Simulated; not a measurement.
Geometry relaxation of CHSi6 (part 2 of 3)

The same run, continued: CHSi6 (slab, 8 atoms in the cell); DFT PBEsol, scalar-relativistic, plane waves, PAW, spin-polarised; cutoff 420 eV, 9×9×1 k-mesh, Gaussian smearing of 0.05 eV, collinear spins. The structure derives from a Materials Project entry. The input holds or restrains some coordinates. It belongs to a series of runs on one base structure; here: CH put at a hollow Si-Si site.

Geometry of the input (Å; fractional positions):
```
3.8249  0.0000  0.0000
-1.9124  3.3125  0.0000
0.0000  0.0000  27.2211
Si 0.6667  0.3333  0.3123
Si 0.3333  0.6667  0.3415
Si 0.3333  0.6667  0.4284
Si 0.6667  0.3333  0.4564
Si 0.6667  0.3333  0.5443
Si 0.3333  0.6667  0.5690
C  0.0000  0.0000  0.5337
H  0.0000  0.0000  0.5741
```

Output, continued:
```
SCF iter   1: F=—  HF=-3985.375944 eV  |F-HF|=—  |Δ(HF+E_count)|=         —  Δρ=5.60e-3 (↑5.60e-3 ↓5.25e-3)  dr2=2.93e-1  dr2_m=1.47e-2  M=0.778 μB ∫|m|=0.844 μB  β_m=1.20  ethr=9.23e-4  p=0.017 e·Å  D=8.84e-3 V/Å  ΔV_dip=-0.24 eV  dr2_dipole=1.31e-2  V_vac-E_F(+/−)=4.58/4.82 eV  ⟨swp⟩=1.4  Hψ=3040  notcnv=0  defer=49
efield: sawtooth ramp at fractional position 0.9232 (handed on by an earlier solve), width 0.0400; the density the first Hamiltonian is built on has a dipole p = 0.017 e·Å; the dipole correction subtracts the counter field D = 8.84e-3 V/Å, which shifts the + side's vacuum level by -0.24 eV against the − side's; the planar-averaged density in the ramp window peaks in size at 5.4e-7 e/Å³
eigensolver tolerance schedule calibrated: the retry pair's looser diagonalisation under-reported the residual by θ = 0.09 (0.17/decade); ethr = c·dr2/N_el runs at the constant in force after the calibration composes with the one it found (an armed cap, an earlier calibration), c = 3.6e-2
preconditioner: auto → LDOS  [metal: Δε(μ)=0.103 eV  Ē_g=8.411 eV  σ=0.050 eV  W_gap=0.50  n_scr=14 (ndim 8)  ℏωp=10.8 eV  f_vac=0.582  D(μ)=0.31/eV (n_scr^D=2)]
spin=Collinear: LDOS preconditioning applied to the charge; magnetization (m = ρ↑ − ρ↓) channel mixes plain (no charge-response kernel on spin).
SCF iter   2: F=—  HF=-3985.351302 eV  |F-HF|=—  |Δ(HF+E_count)|=   2.46e-2  Δρ=2.99e-3 (↑2.99e-3 ↓2.97e-3)  dr2=6.57e-2  dr2_m=1.60e-4  M=0.778 μB ∫|m|=0.807 μB  β_m=1.20  ethr=3.66e-4  p=0.005 e·Å  D=2.75e-3 V/Å  ΔV_dip=-0.07 eV  dr2_dipole=1.14e-3  V_vac-E_F(+/−)=4.72/4.80 eV  ⟨swp⟩=2.2  Hψ=926  notcnv=0  defer=61  κ⁻¹=1.0e0(r=1)
preconditioner: auto → none  [insulator: Δε(μ)=0.099 eV  Ē_g=8.411 eV  σ=0.050 eV  W_gap=0.50  n_scr=14 (ndim 8)  ℏωp=10.8 eV  f_vac=0.582  D(μ)=0.33/eV (n_scr^D=2)  ε∞_Penn≈2.6]
density mixer auto → broyden: gapped, with few screened modes (density of states about μ 0.75 of a free-electron gas's, 14 screened modes)
SCF iter   3: F=—  HF=-3985.339637 eV  |F-HF|=—  |Δ(HF+E_count)|=   1.17e-2  Δρ=1.37e-3 (↑1.34e-3 ↓1.37e-3)  dr2=1.43e-2  dr2_m=5.03e-5  M=0.778 μB ∫|m|=0.806 μB  β_m=1.20  ethr=8.20e-5  p=0.005 e·Å  D=2.65e-3 V/Å  ΔV_dip=-0.07 eV  dr2_dipole=1.22e-3  V_vac-E_F(+/−)=4.69/4.76 eV  ⟨swp⟩=2.0  Hψ=955  notcnv=0  defer=62  κ⁻¹=9.2e-2(r=2)
SCF iter   4: F=—  HF=-3985.341525 eV  |F-HF|=—  |Δ(HF+E_count)|=   1.89e-3  Δρ=5.44e-4 (↑4.84e-4 ↓5.44e-4)  dr2=6.56e-2  dr2_m=3.46e-5  M=0.796 μB ∫|m|=0.820 μB  β_m=1.20  ethr=1.79e-5  p=-0.010 e·Å  D=-5.45e-3 V/Å  ΔV_dip=0.15 eV  dr2_dipole=2.80e-2  V_vac-E_F(+/−)=4.82/4.67 eV  ⟨swp⟩=2.1  Hψ=931  notcnv=0  defer=64  κ⁻¹=5.8e-2(r=3)
SCF iter   5: F=—  HF=-3985.338295 eV  |F-HF|=—  |Δ(HF+E_count)|=   3.23e-3  Δρ=3.08e-4 (↑2.95e-4 ↓3.08e-4)  dr2=2.23e-3  dr2_m=4.71e-6  M=0.778 μB ∫|m|=0.806 μB  β_m=1.20  ethr=1.79e-5  p=0.004 e·Å  D=2.14e-3 V/Å  ΔV_dip=-0.06 eV  dr2_dipole=5.84e-4  V_vac-E_F(+/−)=4.71/4.77 eV  ⟨swp⟩=1.5  Hψ=697  notcnv=0  defer=62  κ⁻¹=4.6e-3(r=4)
SCF iter   6: F=—  HF=-3985.338293 eV  |F-HF|=—  |Δ(HF+E_count)|=   1.78e-6  Δρ=1.74e-4 (↑1.71e-4 ↓1.74e-4)  dr2=4.00e-4  dr2_m=6.87e-7  M=0.778 μB ∫|m|=0.806 μB  β_m=1.20  ethr=2.78e-6  p=0.002 e·Å  D=9.32e-4 V/Å  ΔV_dip=-0.03 eV  dr2_dipole=1.07e-5  V_vac-E_F(+/−)=4.72/4.74 eV  ⟨swp⟩=1.9  Hψ=663  notcnv=0  defer=60  κ⁻¹=1.1e-3(r=5)
iter 7 did not close the SCF: its close was put off for a magnetic moment that had not settled (scf_convergence_deferred on its scf_iter line)
SCF iter   7: F=-3985.338375 eV  HF=-3985.338352 eV  |F-HF|=2.31e-5  |Δ(HF+E_count)|=   5.95e-5  Δρ=6.53e-5 (↑6.53e-5 ↓6.20e-5)  dr2=4.29e-5  dr2_m=5.05e-7  M=0.778 μB ∫|m|=0.806 μB  β_m=1.20  ethr=1.25e-7  p=0.001 e·Å  D=7.02e-4 V/Å  ΔV_dip=-0.02 eV  dr2_dipole=2.67e-8  V_vac-E_F(+/−)=4.73/4.75 eV  ⟨swp⟩=20.3  Hψ=6134  notcnv=0  κ⁻¹=2.2e-4(r=6)
SCF iter   8: F=-3985.338380 eV  HF=-3985.338376 eV  |F-HF|=4.04e-6  |Δ(HF+E_count)|=   2.32e-5  Δρ=2.46e-5 (↑2.40e-5 ↓2.46e-5)  dr2=7.51e-6  dr2_m=5.65e-8  M=0.778 μB ∫|m|=0.806 μB  ethr=5.35e-8  p=0.001 e·Å  D=5.86e-4 V/Å  ΔV_dip=-0.02 eV  dr2_dipole=3.01e-7  V_vac-E_F(+/−)=4.73/4.75 eV  ⟨swp⟩=14.5  Hψ=5060  notcnv=0
SCF 2 converged in 8 iterations: F = -3985.338380 eV  dr2 = 7.51e-6
[... from here on the iterations of each SCF are left out, up to the last one ...]
relax step   2: F+E_penalty+E_count = -3985.33837963 eV  Δ(F+E_penalty+E_count) = -5.226e-1 eV  max|allowed force component| = 1.890e0 eV/Å  Δτ_max = 0.1947 Å  (8 SCF iters, dr2 threshold 1.00e-4 eV, accepted)
efield: sawtooth ramp at fractional position 0.9232 (handed on by an earlier solve), width 0.0400; the density the first Hamiltonian is built on has a dipole p = 0.001 e·Å; the dipole correction subtracts the counter field D = 5.87e-4 V/Å, which shifts the + side's vacuum level by -0.02 eV against the − side's; the planar-averaged density in the ramp window peaks in size at 8.0e-7 e/Å³
preconditioner: auto → none  [insulator: Δε(μ)=0.065 eV  Ē_g=8.399 eV  σ=0.050 eV  W_gap=0.52  n_scr=14 (ndim 8)  ℏωp=10.8 eV  f_vac=0.580  D(μ)=2.11/eV (n_scr^D=8)  ε∞_Penn≈2.6]
density mixer auto → broyden: gapped, with few screened modes (density of states about μ 0.70 of a free-electron gas's, 14 screened modes)
SCF 3 converged in 8 iterations: F = -3985.586011 eV  dr2 = 1.08e-5
relax step   3: F+E_penalty+E_count = -3985.58601089 eV  Δ(F+E_penalty+E_count) = -2.476e-1 eV  max|allowed force component| = 1.662e0 eV/Å  Δτ_max = 0.1949 Å  (8 SCF iters, dr2 threshold 1.00e-4 eV, accepted)
efield: sawtooth ramp at fractional position 0.9232 (handed on by an earlier solve), width 0.0400; the density the first Hamiltonian is built on has a dipole p = -0.000 e·Å; the dipole correction subtracts the counter field D = -9.20e-5 V/Å, which shifts the + side's vacuum level by +0.00 eV against the − side's; the planar-averaged density in the ramp window peaks in size at 5.2e-7 e/Å³
preconditioner: auto → none  [insulator: Δε(μ)=0.110 eV  Ē_g=8.355 eV  σ=0.050 eV  W_gap=0.67  n_scr=14 (ndim 8)  ℏωp=10.8 eV  f_vac=0.573  D(μ)=2.12/eV (n_scr^D=8)  ε∞_Penn≈2.7]
density mixer auto → broyden: gapped, with few screened modes (density of states about μ 0.73 of a free-electron gas's, 14 screened modes)
SCF 4 converged in 9 iterations: F = -3985.750514 eV  dr2 = 2.30e-6
relax step   4: F+E_penalty+E_count = -3985.75051399 eV  Δ(F+E_penalty+E_count) = -1.645e-1 eV  max|allowed force component| = 3.447e-1 eV/Å  Δτ_max = 0.1927 Å  (9 SCF iters, dr2 threshold 1.00e-4 eV, accepted)
efield: sawtooth ramp at fractional position 0.9232 (handed on by an earlier solve), width 0.0400; the density the first Hamiltonian is built on has a dipole p = -0.000 e·Å; the dipole correction subtracts the counter field D = -2.76e-5 V/Å, which shifts the + side's vacuum level by +0.00 eV against the − side's; the planar-averaged density in the ramp window peaks in size at 6.0e-7 e/Å³
preconditioner: auto → none  [insulator: Δε(μ)=0.050 eV  Ē_g=8.289 eV  σ=0.050 eV  W_gap=0.50  n_scr=14 (ndim 8)  ℏωp=10.8 eV  f_vac=0.566  D(μ)=3.58/eV (n_scr^D=10)  ε∞_Penn≈2.7]
preconditioner: auto → LDOS  [metal: Δε(μ)=0.024 eV  Ē_g=8.306 eV  σ=0.050 eV  W_gap=0.26  n_scr=14 (ndim 8)  ℏωp=10.8 eV  f_vac=0.566  D(μ)=2.53/eV (n_scr^D=8)]
spin=Collinear: LDOS preconditioning applied to the charge; magnetization (m = ρ↑ − ρ↓) channel mixes plain (no charge-response kernel on spin).
density mixer auto → msr1: a metal under ldos (density of states about μ 0.71 of a free-electron gas's, 14 screened modes)
SCF 5 converged in 8 iterations: F = -3985.772966 eV  dr2 = 6.88e-7
relax step   5: F+E_penalty+E_count = -3985.77296612 eV  Δ(F+E_penalty+E_count) = -2.245e-2 eV  max|allowed force component| = 3.162e-1 eV/Å  Δτ_max = 0.1980 Å  (8 SCF iters, dr2 threshold 7.43e-6 eV, accepted)
efield: sawtooth ramp at fractional position 0.9232 (handed on by an earlier solve), width 0.0400; the density the first Hamiltonian is built on has a dipole p = 0.006 e·Å; the dipole correction subtracts the counter field D = 3.34e-3 V/Å, which shifts the + side's vacuum level by -0.09 eV against the − side's; the planar-averaged density in the ramp window peaks in size at 8.5e-7 e/Å³
preconditioner: auto → LDOS  [metal: Δε(μ)=0.023 eV  Ē_g=8.313 eV  σ=0.050 eV  W_gap=0.24  n_scr=14 (ndim 8)  ℏωp=10.8 eV  f_vac=0.569  D(μ)=3.09/eV (n_scr^D=10)]
spin=Collinear: LDOS preconditioning applied to the charge; magnetization (m = ρ↑ − ρ↓) channel mixes plain (no charge-response kernel on spin).
density mixer auto → msr1: a metal under ldos (density of states about μ 0.70 of a free-electron gas's, 14 screened modes)
SCF 6 converged in 8 iterations: F = -3985.783933 eV  dr2 = 1.90e-7
relax step   6: F+E_penalty+E_count = -3985.78393281 eV  Δ(F+E_penalty+E_count) = -1.097e-2 eV  max|allowed force component| = 2.641e-2 eV/Å  Δτ_max = 0.0552 Å  (8 SCF iters, dr2 threshold 6.25e-6 eV, accepted)
iter 1 solved again at ethr=6.45e-10 eV; its pass at ethr=3.10e-3 eV (dr2=1.87e-7 eV) is discarded
SCF iter   1: F=—  HF=-3985.783933 eV  |F-HF|=—  |Δ(HF+E_count)|=         —  Δρ=1.90e-6 (↑1.79e-6 ↓1.90e-6)  dr2=1.90e-7  dr2_m=1.77e-9  M=1.021 μB ∫|m|=1.039 μB  β_m=1.20  ethr=6.45e-10  p=0.006 e·Å  D=2.92e-3 V/Å  ΔV_dip=-0.08 eV  dr2_dipole=4.12e-8  V_vac-E_F(+/−)=4.60/4.68 eV  ⟨swp⟩=1.0  Hψ=1680  notcnv=0
efield: sawtooth ramp at fractional position 0.9232 (handed on by an earlier solve), width 0.0400; the density the first Hamiltonian is built on has a dipole p = 0.006 e·Å; the dipole correction subtracts the counter field D = 2.92e-3 V/Å, which shifts the + side's vacuum level by -0.08 eV against the − side's; the planar-averaged density in the ramp window peaks in size at 9.2e-7 e/Å³
preconditioner: auto → LDOS  [metal: Δε(μ)=0.049 eV  Ē_g=8.307 eV  σ=0.050 eV  W_gap=0.44  n_scr=14 (ndim 8)  ℏωp=10.8 eV  f_vac=0.569  D(μ)=3.10/eV (n_scr^D=10)]
spin=Collinear: LDOS preconditioning applied to the charge; magnetization (m = ρ↑ − ρ↓) channel mixes plain (no charge-response kernel on spin).
SCF iter   2: F=-3985.783933 eV  HF=-3985.783933 eV  |F-HF|=4.21e-8  |Δ(HF+E_count)|=   1.22e-8  Δρ=1.23e-6 (↑1.20e-6 ↓1.23e-6)  dr2=9.00e-8  dr2_m=9.40e-11  M=1.021 μB ∫|m|=1.039 μB  ethr=3.45e-10  p=0.006 e·Å  D=2.92e-3 V/Å  ΔV_dip=-0.08 eV  dr2_dipole=2.32e-8  V_vac-E_F(+/−)=4.60/4.68 eV  ⟨swp⟩=8.2  Hψ=3571  notcnv=0
SCF 7 converged in 2 iterations: F = -3985.783933 eV  dr2 = 9.00e-8
relax step   7: F+E_penalty+E_count = -3985.78393291 eV  Δ(F+E_penalty+E_count) = -9.457e-8 eV  max|allowed force component| = 2.640e-2 eV/Å  Δτ_max = 0.0000 Å  (2 SCF iters, accepted)
```

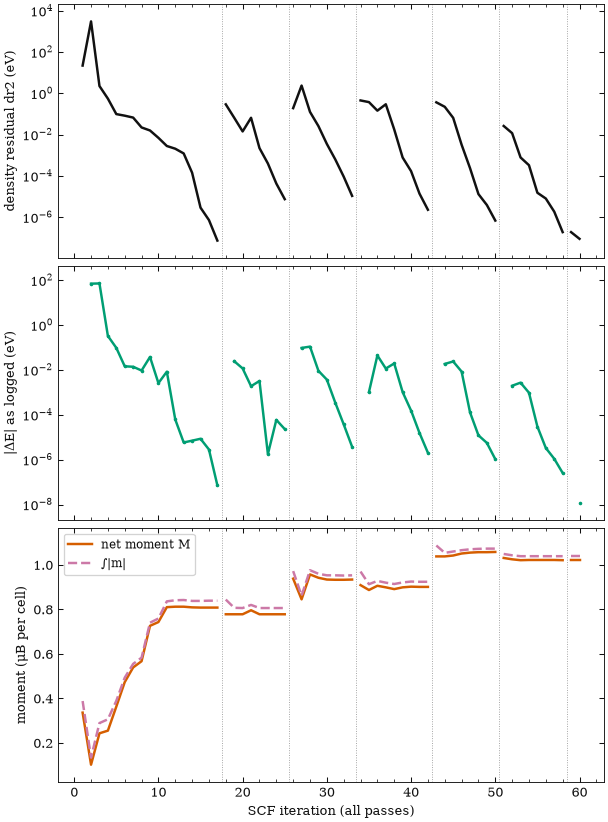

Convergence of the self-consistent field: density residual dr2, size of the energy change and magnetic moment against the SCF iteration. The dotted lines part the SCF passes of the relaxation: geometry steps, rejected trials and re-solves on a re-selected basis. The 7 passes take 2 to 17 iterations each, 60 in all. The net moment goes from 0.3 to 1.0 μB per cell.

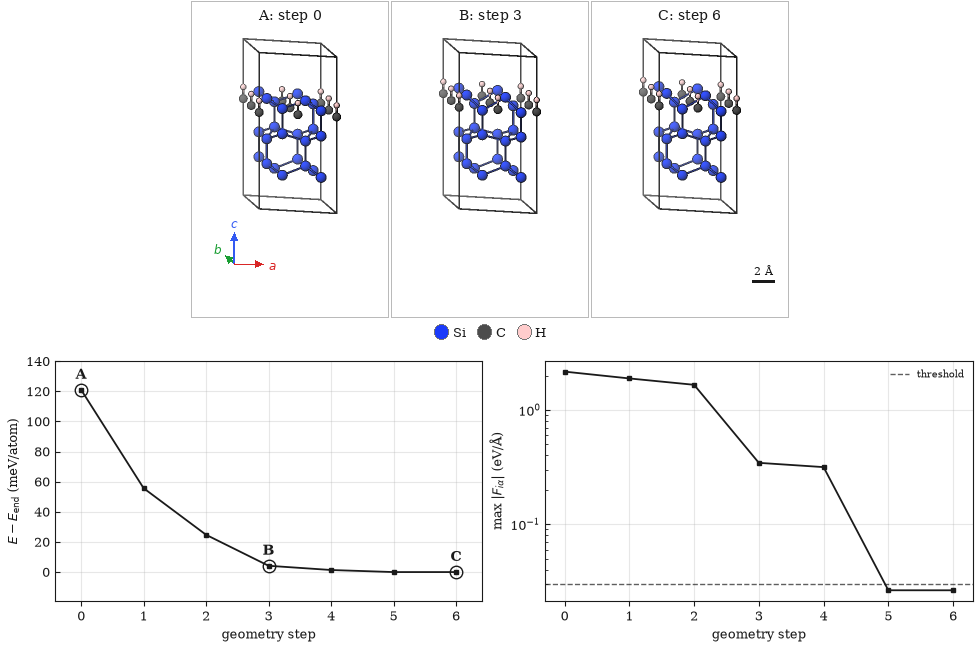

Frames of the restrained relaxation (ball-and-stick view of the 2 × 2 repeat of the cell, with the vacuum cut short, seen slightly off an axis) above the curves, on which the letters mark them (the first geometry is step 0 here and step 1 in the log).

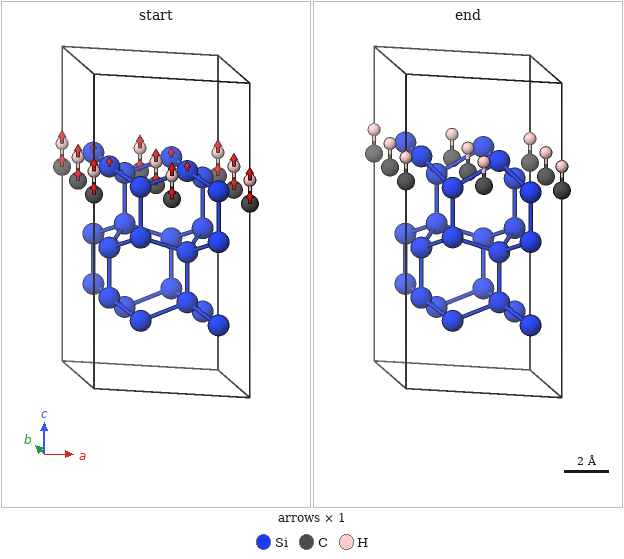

Before (left) and after (right) the restrained relaxation, at one scale (ball-and-stick view of the 2 × 2 repeat of the cell, with the vacuum cut short, seen slightly off an axis). The red arrows give the displacements, at true length. The largest move is that of H8, 0.65 Å. By element the largest moves are H 0.65 Å, C 0.62 Å, Si 0.48 Å. The lattice vectors keep their values. Distances before and after: Si5–Si6 2.308 → 2.509 Å, Si4–Si5 2.393 → 2.338 Å, C7–H8 1.100 → 1.130 Å. Among the angles that change: Si6–Si5–Si6 111.9° → 99.3°, Si4–Si5–Si6 106.9° → 118.4°. Over 6 geometry steps the energy falls by 121 meV per atom. Largest force component left free by the constraints: 2.2 eV/Å at the start, 0.026 eV/Å at the end. (Atoms are counted from 1 in the order of the input.)

Timing: the PBEsol relaxation behind this (8 atoms in its input) took 2.8 min of wall time on one thread of Intel Xeon Platinum 8488C (Sapphire Rapids), with a peak memory of 0.69 GiB. Launch command: `dft run input.yaml --threads 1 --pin off --max-ram 2560MiB --backend cpu --events-out ev --progress --plain --runs-dir out`. The host was shared, and the program was a development build.
